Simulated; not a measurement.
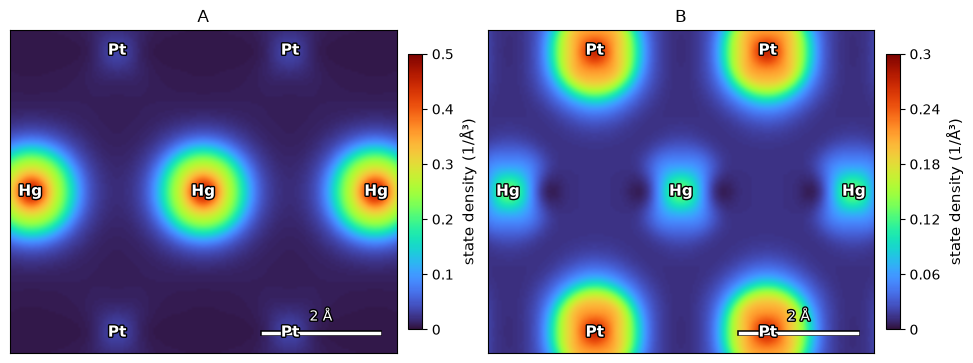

HgPt: densities of the states in two energy windows, on the (011) plane of the conventional cell.

Space group P4/mmm; the calculation finds a residual pressure of about 12 GPa at this fixed cell. Spin-orbit coupling, left out here, splits and shifts the levels of such heavy elements, by tenths of an eV up to several eV.

Level of theory: DFT PBE, scalar-relativistic, plane waves, PAW.

In a PAW calculation such maps are meaningful between the atoms, not at the nuclei.

```xyz
2
Lattice="2.9710 0.0000 0.0000 0.0000 2.9710 0.0000 0.0000 0.0000 3.8250" Properties=species:S:1:pos:R:3 pbc="T T T"
Hg    0.0000    0.0000    0.0000
Pt    1.4855    1.4855    1.9125
```

Question: Match the panels to the energy ranges (zero at the Fermi level): −10.6 to −7.1 eV and −0.25 to +0.25 eV.

Answer: Panel A: −10.6 to −7.1 eV, the lower third of the occupied valence band, mainly Hg 5d (80 %).
Panel B: −0.25 to +0.25 eV, the states at the Fermi level, mainly Pt 5d (60 %), Hg 6s (20 %) and Pt 6s (15 %).
The characters are Löwdin shares on a minimal set of atomic orbitals.

Run time: 10 s on 1 thread of Arm Neoverse N1, on a shared host, peak memory 0.38 GiB.
